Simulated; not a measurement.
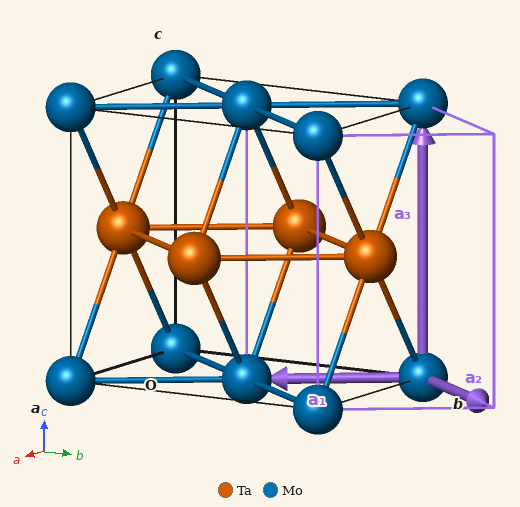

For TaMo, coordinates from a relaxation with DFT PBE, scalar-relativistic, plane waves, PAW: the conventional cell (thin) and a primitive cell (coloured, vectors a₁, a₂, a₃, drawn from the corner at b). Geometry calculated from the standardised cell; symmetry tolerance 0.002 Å.

a = 3.236 Å, b = 4.659 Å, c = 4.482 Å, α = 90.00°, β = 90.00°, γ = 90.00°.

### What is the centring, and how are the primitive vectors built?

C, C-centred orthorhombic, with lattice points at (0, 0, 0), (1/2, 1/2, 0). a₁ = 1/2 a − 1/2 b; a₂ = 1/2 a + 1/2 b; a₃ = c.

### Give the primitive cell's size and content.

Edges 2.836, 2.836, 4.482 Å; angles 90.00°, 90.00°, 110.44°; volume 33.79 Å³, 1/2 of the conventional cell; 2 of its 4 atoms.

Run time: a run of the PBE cell relaxation behind this (2 atoms in its input) took 52 s on one thread (processor not recorded). The program was a development build.
